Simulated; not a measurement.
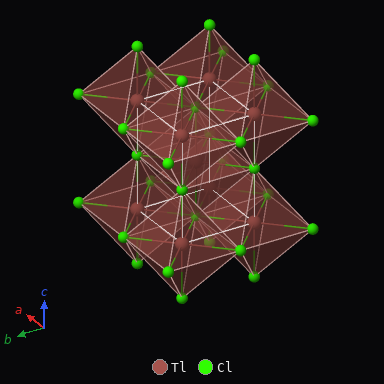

We look at a polyhedral model of the crystal from a general direction. The frame is the conventional unit cell; atoms at its boundary are shown with their periodic copies. Some neighbours outside the box are added.

Give a description of the structure.

This is TlCl. It belongs to space group I4/mmm (No. 139) and has a body-centred tetragonal lattice. It has 4 atoms to the cell (2 Tl, 2 Cl). The polyhedra are TlCl6 octahedra; they share corners and edges. About every Tl there are six Cl in an octahedral arrangement. Cl bonds to six Tl in an octahedral arrangement. The bonds build a three-dimensional framework.

It goes back to a structure listed in the Materials Project. The cell was then strained or its atoms displaced on purpose. An electronic-structure calculation with the program was run on it.

Cost: the PBEsol single point behind this (2 atoms in its input) took 4 s of wall time on one thread (processor not recorded). The program was a development build.
